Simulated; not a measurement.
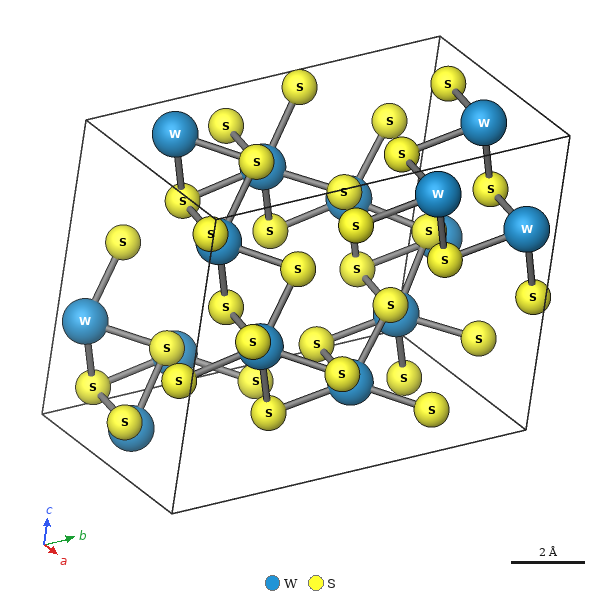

This ball-and-stick model is shown from a general direction. The supercell is drawn as a box. The host is WS$_{2}$, in a cell of 39 sites, and the cell carries a charge of -2.

Question: Spot the defect.

Answer: A tungsten vacancy. Around the empty site lie six S at about 2.4 to 2.5 Å.

Calculation details: unnamed code, DFT PBE, scalar-relativistic, plane waves, PAW; E_cut = 420 eV, a 2×2×2 mesh of k-points, Gaussian smearing of 0.01 eV, collinear spins.

Question: Is a magnetic moment found?

Answer: No net moment in this solution.

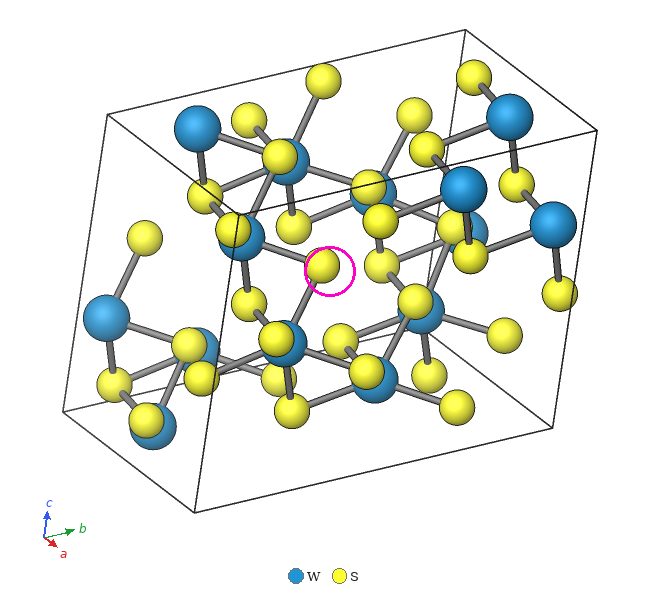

The same cell with a ring at the defect's site.

The atoms were relaxed in the host's cell with DFT PBE, scalar-relativistic, plane waves, PAW.

The PBE relaxation behind this (38 atoms in its input) needed 9.6 min of wall time on 4 threads of Arm Neoverse V1, with a peak memory of 3.6 GiB. The machine was shared with other jobs. The program was a development build.
